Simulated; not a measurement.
# BaPbO3 (Pm-3m): band structure with PBEsol

Aim: the band structure of BaPbO3 with PBEsol.

Everything below comes from runs of the program. Logs are shortened: lines on timing, memory, paths and dates and some standing lists are left out, and cuts for length are marked.

**1. The crystal as given**

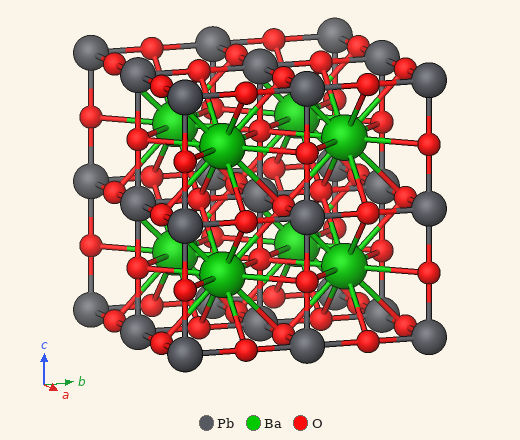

The structure, seen slightly off an axis (lead dark grey, barium green, oxygen red).

The cell comes from a database or a generator and needn't be the stable form of this composition.

**2. Band structure, PBEsol**

input.yaml

```yaml
crystal:
  lattice:
    - [4.362221, 0.0, 0.0]
    - [0.0, 4.362221, 0.0]
    - [0.0, 0.0, 4.362221]
  atoms:
    - { symbol: Pb, position: [0.0, 0.0, 0.0] }
    - { symbol: Ba, position: [0.5, 0.5, 0.5] }
    - { symbol: O, position: [0.5, 0.0, 0.0] }
    - { symbol: O, position: [0.0, 0.0, 0.5] }
    - { symbol: O, position: [0.0, 0.5, 0.0] }
hamiltonian:
  xc: pbesol
  pseudopotentials: { kind: paw }
kpoints:
  mp_grid: { grid: [6, 6, 6] }
  band_path:
    path:
      - [[0.0, 0.0, 0.0], [0.0, 0.5, 0.0], [0.5, 0.5, 0.0], [0.0, 0.0, 0.0], [0.5, 0.5, 0.5], [0.0, 0.5, 0.0]]
      - [[0.5, 0.5, 0.0], [0.5, 0.5, 0.5]]
    npoints: 14
scf:
  occupations: { method: fermi_dirac, width: 0.05 }
  n_extra_bands: 12
output:
  forces: true
  stress: true
  eigenvalues: true
  fatbands: true
```

Potentials or basis: built-in PAW.

The run is started by

```sh
$ dft run input.yaml --threads 2 --pin off --max-ram 5632MiB --backend cpu --events-out ev --progress --plain --runs-dir out
```

Standard output:

```text
Warning: RAYON_NUM_THREADS=2 ignored (pool sized by the plan → 2); use --threads N
scf.n_extra_bands = 12 over 21 filled bands (N_el = 42.0): the run solves 33 bands
Engine: dft, aarch64-unknown-linux-gnu
Pseudopotentials: kind: paw
Pseudopotential: Pb, paw, valence charge 14, recommended cutoff 420 eV (normal), Pb.paw
Pseudopotential: Ba, paw, valence charge 10, recommended cutoff 420 eV (normal), Ba.paw
Pseudopotential: O, paw, valence charge 6, recommended cutoff 420 eV (normal), O.paw
Functional definition: PBEsol
  exchange = pbesol_x
  correlation = pbesol_c
Crystal: 5 atoms, lattice volume = 83.009 Å³
Basis set: ecut = 420 eV, 1647 PW (Γ), exchange–correlation on 60×60×60 points (8 copies of the dense FFT grid, shifted against one another)
Bands: 33, of which v1, the nominal top of the filled ones, is band 21 counted from 1 (20 counted from 0)
Symmetry: 48 space group operations
Space group: Pm-3m (ITA 221), of the structure as read, at distance tolerance 4.4e-5 Å
k-points: 20 of 216
Non-local potential: Pb, projectors of the file, l = 0: 2, l = 1: 2, l = 2: 2, l = 3: 2
Non-local potential: Ba, projectors of the file, l = 0: 3, l = 1: 2, l = 2: 2, l = 3: 2
Non-local potential: O, projectors of the file, l = 0: 2, l = 1: 2, l = 2: 1
PAW form: soft (Blöchl's): semilocal exchange-correlation on the pseudo side does not see the compensation charge
PAW frozen core: Pb, regenerated for the run's functional, and the local potential with it (the file was generated under x = pbe(κ = 0.804, μ = 0.2195149727645171), c = pbe(β = 0.06672455060314922))
PAW frozen core: Ba, regenerated for the run's functional, and the local potential with it (the file was generated under x = pbe(κ = 0.804, μ = 0.2195149727645171), c = pbe(β = 0.06672455060314922))
PAW frozen core: O, regenerated for the run's functional, and the local potential with it (the file was generated under x = pbe(κ = 0.804, μ = 0.2195149727645171), c = pbe(β = 0.06672455060314922))
PAW one-centre angular grid: Pb, 590 points (default); XC on 64 Gauss nodes
PAW one-centre angular grid: Ba, 194 points (default); XC on 64 Gauss nodes
PAW one-centre angular grid: O, 110 points (default); XC on 64 Gauss nodes
Initial density: superposition of atomic densities (neutral atoms: chi_scale 0, normalization atom), corrected by the library's trained network
Initial wavefunctions: pseudopotential atomic-orbital guess
Functional: x = pbesol(κ = 0.804, μ = 0.12345679012345678), c = pbesol(β = 0.046)
SCF iter   1: F=—  HF=-19301.095182 eV  |F-HF|=—  |Δ(HF+E_count)|=         —  Δρ=1.44e-2  dr2=1.50e-1  ethr=1.77e-3  ⟨swp⟩=9.1  Hψ=4306  notcnv=0  defer=38
preconditioner: auto → Resta (q_TF=auto, 2.435 Å⁻¹)  ε∞=3.4  [insulator: Δε(μ)=0.447 eV  Ē_g=17.213 eV  σ=0.050 eV  W_gap=0.72  n_scr=18 (ndim 8)  ℏωp=26.4 eV  f_vac=0.003  D(μ)=1.06/eV (n_scr^D=6)  ε∞_Penn≈3.4]
SCF iter   2: F=—  HF=-19301.058956 eV  |F-HF|=—  |Δ(HF+E_count)|=   3.62e-2  Δρ=6.06e-3  dr2=3.37e-2  ethr=3.56e-4  ⟨swp⟩=2.4  Hψ=1042  notcnv=0  defer=97
SCF iter   3: F=—  HF=-19301.051120 eV  |F-HF|=—  |Δ(HF+E_count)|=   7.84e-3  Δρ=1.39e-3  dr2=6.27e-4  ethr=8.03e-5  ⟨swp⟩=2.2  Hψ=837  notcnv=0  defer=103
SCF iter   4: F=—  HF=-19301.051075 eV  |F-HF|=—  |Δ(HF+E_count)|=   4.44e-5  Δρ=4.80e-4  dr2=2.39e-4  ethr=1.49e-6  ⟨swp⟩=3.0  Hψ=1026  notcnv=0  defer=103
SCF iter   5: F=—  HF=-19301.051034 eV  |F-HF|=—  |Δ(HF+E_count)|=   4.12e-5  Δρ=1.91e-4  dr2=3.87e-5  ethr=5.68e-7  ⟨swp⟩=2.0  Hψ=644  notcnv=0  defer=103
SCF iter   6: F=—  HF=-19301.050814 eV  |F-HF|=—  |Δ(HF+E_count)|=   2.20e-4  Δρ=2.70e-5  dr2=9.18e-7  ethr=9.22e-8  ⟨swp⟩=2.0  Hψ=704  notcnv=0  defer=103
SCF iter   7: F=-19301.050814 eV  HF=-19301.050814 eV  |F-HF|=3.95e-9  |Δ(HF+E_count)|=   1.30e-7  Δρ=2.44e-6  dr2=6.31e-9  ethr=2.38e-10  ⟨swp⟩=12.7  Hψ=4329  notcnv=0
SCF 1 converged in 7 iterations: F = -19301.050814 eV  dr2 = 6.31e-9
NSCF: frozen V_eff on 86 k-points
SCF converged after 7 iterations
Free energy (F): -19301.050814 eV
Harris-Foulkes:  -19301.050814 eV  (|F-HF|=3.95e-9)
Internal energy: -19301.041986 eV  (E = F + TS)
E sigma→0 (E₀):  -19301.046400 eV
Entropy (-TS):   -0.008829 eV (-1.766 meV/atom)
Fermi energy:    8.331154 eV
--- Per-component energies (eV) ---
  E_band       = -49.098871
  E_kinetic    = 979.453045
  E_local      = -2413.605573  (includes V_loc(G=0)·N_el)
  E_nonlocal   = 559.925355
  E_hartree    = 932.478451
  E_xc         = -600.437057
  E_vxc        = -544.346950  (∫ρ·V_xc dr)
  E_paw        = -15863.071935  (= ΣΔE_a)
  E_vpaw       = -495.491023  (= ΣTr[D̂ρ^β])
  E_aug_tail   = 0.007087  (compensation charges beyond the density's cutoff)
  E_ewald      = -2896.110772
  E_core_change = 0.319413  (= ΣΔE_core)
  E_smearing   = -0.008829  (= −TS)
  E_closure    = 0.000000  (closes the sum)
  Σ components = -19301.050814   (vs F -19301.050814, Δ=0.00e0)
--- Forces (eV/Å), atoms counted from 1 ---
  atom   1  Pb    -0.00000000     0.00000000    -0.00000000
  atom   2  Ba     0.00000000    -0.00000000     0.00000000
  atom   3  O     -0.00000000    -0.00000000    -0.00000000
  atom   4  O      0.00000000    -0.00000000     0.00000000
  atom   5  O      0.00000000     0.00000000     0.00000000
  max |Σ_I F_I| component: 2.76e-29 eV/Å
--- Stress (GPa, compression-positive) ---
       -5.452431       0.000000       0.000000
       -0.000000      -5.452431       0.000000
        0.000000       0.000000      -5.452431
  P = ⅓ Tr σ = -5.4524 GPa (-54.524 kbar)
--- Band table (eV; the first three rows and the last of 20) ---
  k-point 0: bands = ["-17.0916", "-9.0801", "-9.0801", "-8.8182", "-6.7410", "-6.7410", "-6.7410", "-4.5410", "-4.5410", "-2.2183", "-2.2183", "-2.2183", "4.2888", "4.2888", "4.2888", "6.0872", "7.4324", "7.4324", "7.4324", "7.7279", "7.7279", "7.7279", "12.9334", "12.9334", "14.3068", "15.1303", "15.1303", "15.1303", "18.3496", "18.4218", "18.4218", "18.4218", "18.6762"]
  k-point 1: bands = ["-17.0837", "-9.0781", "-9.0139", "-8.7144", "-6.7504", "-6.7504", "-6.7407", "-4.9453", "-4.5394", "-2.1911", "-2.1911", "-2.1684", "3.7470", "4.2891", "4.2891", "6.4902", "7.2877", "7.3852", "7.3852", "7.6787", "7.6787", "8.3198", "13.2805", "13.2972", "14.7852", "15.1791", "15.3697", "15.3697", "18.2659", "18.3313", "18.4424", "18.4424", "18.5933"]
  k-point 2: bands = ["-17.0678", "-9.0739", "-9.0221", "-8.2152", "-6.7692", "-6.7692", "-6.7401", "-5.8607", "-4.5360", "-2.1359", "-2.1359", "-2.1005", "3.2269", "4.2799", "4.2799", "6.4126", "7.0308", "7.3188", "7.3188", "7.5750", "7.5750", "10.0809", "14.0050", "14.0562", "15.2857", "15.8225", "15.8225", "15.9762", "18.0848", "18.2928", "18.3761", "18.4970", "18.4970"]
  k-point 19: bands = ["-17.0139", "-7.7216", "-7.7216", "-7.7216", "-7.1342", "-7.1342", "-6.8206", "-6.8206", "-6.8206", "-2.4364", "-2.4364", "-2.4364", "-0.7925", "6.9416", "6.9416", "6.9416", "8.1703", "8.1703", "8.2696", "8.2696", "8.2696", "12.9007", "12.9007", "12.9007", "14.4209", "16.9406", "16.9406", "17.9012", "18.0554", "18.0554", "18.0554", "18.1464", "18.1464"]
```

Run time: 6.8 s. Hardware: 2 threads of Arm Neoverse V1, shared host; peak memory 0.37 GiB.

Results:

| Property | Result |
| --- | --- |
| Free energy | -19301.0508 eV |
| Pressure | -5.5 GPa |
| Band gap on the k mesh | none (metal or under the smearing width) |

Levels at the corners of the path, in eV from the Fermi level:
```tsv
point	band 19	band 20	band 21	band 22	band 23	band 24
Γ	-0.90	-0.60	-0.60	-0.60	4.60	4.60
X	-1.02	-0.82	-0.82	2.84	6.06	6.07
M	-1.14	-0.17	-0.10	4.57	6.65	6.89
Γ	-0.90	-0.60	-0.60	-0.60	4.60	4.60
R	-0.06	-0.06	-0.06	4.57	4.57	4.57
X	-1.02	-0.82	-0.82	2.84	6.06	6.07
M	-1.14	-0.17	-0.10	4.57	6.65	6.89
R	-0.06	-0.06	-0.06	4.57	4.57	4.57
```

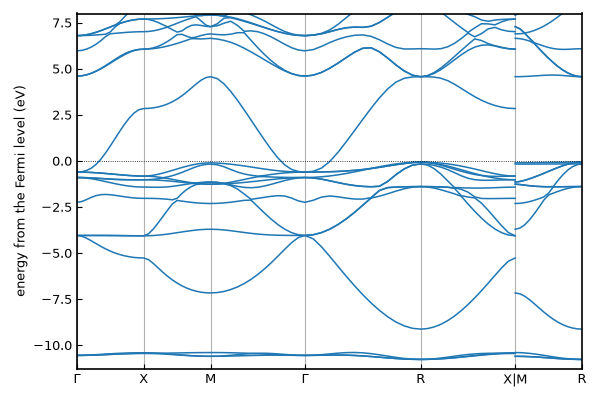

Bands along the path. Deeper bands lie below the picture.

Caveat: the pressure holds a Pulay correction of +0.5 GPa for the finite cutoff; spin-orbit coupling is left out, which moves the levels of the heavy elements.
